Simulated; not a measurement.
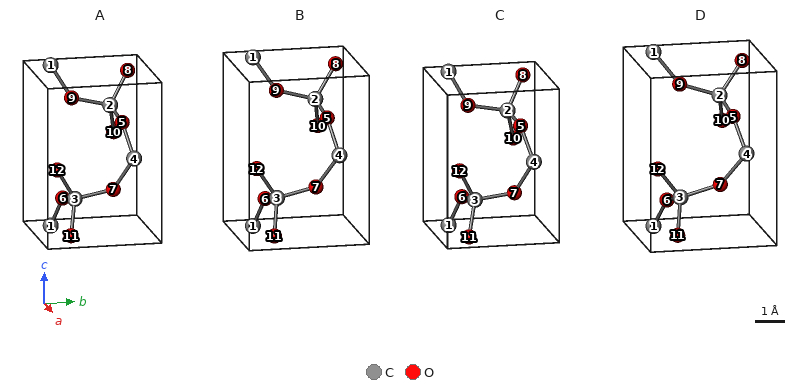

4 geometries from one relaxation of crystalline CO2 (a generated structure, set up in P4_32_12) (coarse preliminary run), in shuffled order. A ball-and-stick model of the cell of the calculation, seen slightly off an axis.

Case: Si → C on all its sites, cell and atoms relaxed.

Theory: DFT r2SCAN, scalar-relativistic, plane waves, PAW. Set-up: plane-wave cutoff 500 eV; k-point mesh 4 × 4 × 4; occupations gaussian; smearing width 0.1 eV; no spin polarisation; cell and atoms relaxed; force threshold 0.05 eV/Å; at most 60 steps.

Question: Order the frames from highest to lowest energy.

Answer: D, B, A, C. They are steps 0, 1, 2, 7, at +452 meV per atom, +174 meV per atom, +34.0 meV per atom relative to the last. Over 6 accepted moves (7 points after the start) the energy falls by 452 meV per atom. The largest force component goes from 1.4 to 0.0052 eV/Å. The pressure goes from −33.44 to 0.14 GPa. The SCF was repeated once at an unchanged geometry on a basis and grid sized afresh for the cell, which shifted the energy by 3.5 meV per atom at most. The largest moves relative to the cell, 0.26 Å, are those of 8 atoms (O5, O6, O7, O8 and others). O11 goes along [−3 −1 −2]. Largest moves by element: O 0.26 Å, C 0.06 Å. Cell: a = b 4.538 → 4.020 Å (−11.4 %), c 6.304 → 5.562 Å (−11.8 %). Volume −30.8 %. Among the contacts that change: C1–O6 1.469 → 1.368 Å, C1–O11 1.469 → 1.414 Å. Among the angles between lasting bonds that change: C1–O8–C2 145.1° → 127.6°, O8–C2–O10 111.6° → 120.1°, O5–C2–O9 108.9° → 104.6°. The space group stays P4_32_12 (No. 96). Cost: 49 s on 2 threads of Intel(R) Xeon(R) Platinum 8488C (Sapphire Rapids), with other jobs on the host, peak memory 0.69 GiB.
